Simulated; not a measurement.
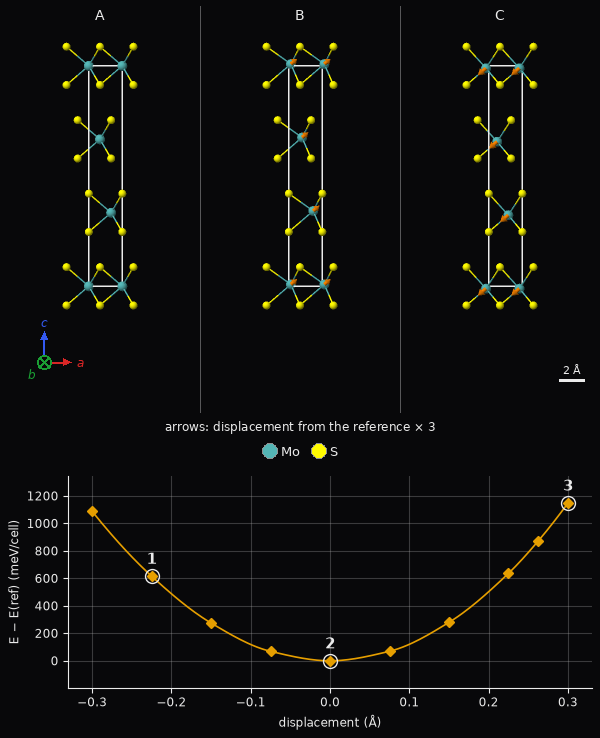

A scan of solid MoS₂ (R3m): the whole Mo sublattice is shifted rigidly, towards the nearest copy of atom 2 (S) at 2.399 Å, all else fixed. The frames are shuffled; the numbered points of the plot belong to them. The picture is a ball-and-stick view of the conventional cell (3 times the calculation's cell), seen along the b axis. Orange arrows: displacements from the reference. Lengths and directions refer to the drawn axes.

These are results of an electronic-structure code, DFT PBE+D3(BJ), scalar-relativistic, plane waves, PAW, not measurements. Settings: plane-wave cutoff 420 eV; k-point mesh 12 × 12 × 12; occupations gaussian; smearing width 0.05 eV; no spin polarisation. Energies (free energies at the smearing named) are counted from the relaxed crystal.

Match the frames to the points.

Answer. Point 1 is frame B (the displacement −0.225 Å, 616 meV/cell); 2 is frame A (the displacement 0.00 Å, 0 meV/cell); 3 is frame C (the displacement 0.30 Å, 1148 meV/cell). The lowest computed point lies at the displacement 0.00 Å (0 meV/cell). The end points stand at 1088 meV/cell (−0.30 Å) and 1148 meV/cell (0.30 Å). A fit over the points gives a curvature at zero of about 25 eV/Å² per cell. The well is nearly symmetric. At the highest point the shortest interatomic distance is 2.10 Å, against 2.40 Å in the reference. The distortion takes the space group from R3m to Cm.

Run times: 10 of the runs behind this (PBE+D3(BJ) single point; inputs of 3 atoms) took 6.6 to 24 s of wall time each (median 16 s), on one thread of Intel Xeon 6975P-C (Granite Rapids). Launch command: `dft run input.yaml --threads 1 --pin off --max-ram 2560MiB --backend cpu --events-out ev --progress --plain --runs-dir out`. The hosts were shared with other jobs. The program was a development build.
